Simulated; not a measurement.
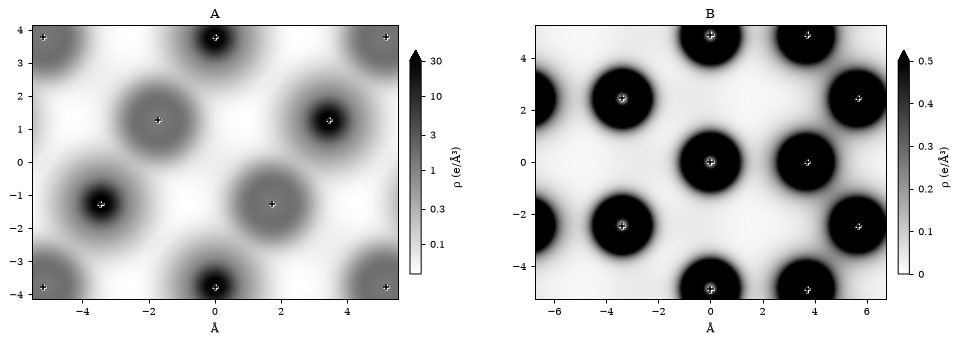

The valence pseudo-density of 2 systems, each on a plane through atoms (crosses mark nuclei in the plane).

The calculation used DFT, r2SCAN, PAW with the program's default frozen-core files, scalar-relativistic.

System 1: BaPb, the (100) plane of the conventional cell. Space group Cmcm; a structure from a database of computed crystals, not necessarily the ambient phase.

```
CELL_PARAMETERS angstrom
5.38797 0.00000 0.00000
0.00000 12.78822 0.00000
0.00000 0.00000 4.89468
ATOMIC_POSITIONS crystal
Ba 0.00000 0.13303 0.75000
Ba 0.50000 0.63303 0.75000
Ba 0.00000 0.86697 0.25000
Ba 0.50000 0.36697 0.25000
Pb 0.00000 0.42297 0.75000
Pb 0.50000 0.92297 0.75000
Pb 0.00000 0.57703 0.25000
Pb 0.50000 0.07703 0.25000
```

System 2: LaSe, the (110) plane of the conventional cell. Space group R-3m; a structure from a database of computed crystals, not necessarily the ambient phase; changed on purpose from its base cell (equal xy, yz and zx shear strains of -2 %, PAW files); computed without spin polarisation.

```yaml
crystal:
  lattice:
    - [3.08196, 0.00000, -3.08196]
    - [-3.08196, 3.08196, 0.00000]
    - [5.98083, 5.98083, 5.98083]
  atoms:
    - { symbol: La, position: [0.00000, 0.00000, 0.00000] }
    - { symbol: La, position: [0.66667, 0.33333, 0.33333] }
    - { symbol: La, position: [0.33333, 0.66667, 0.66667] }
    - { symbol: Se, position: [0.33333, 0.66667, 0.16667] }
    - { symbol: Se, position: [0.00000, 0.00000, 0.50000] }
    - { symbol: Se, position: [0.66667, 0.33333, 0.83333] }
```

Question: Match each panel to its system.

Answer: Panel A is system 2, LaSe: the plane holds La and Se. La–Se (3.05 Å): ρ at the midpoint is about 0.21 e/Å³. Panel B is system 1, BaPb: the plane holds Ba and Pb. Pb–Pb (3.14 Å): ρ is about 0.23 e/Å³ halfway.

Of two timed runs behind this (inputs of 2 to 4 atoms), the shorter took 18 s of wall time and the longer 2.3 min, on one thread (processor not recorded). Launch command of the longer: `dft run input.yaml --threads 1 --pin off --max-ram 3072MiB --backend cpu --events-out ev --progress --plain --runs-dir out`. The program was a development build.
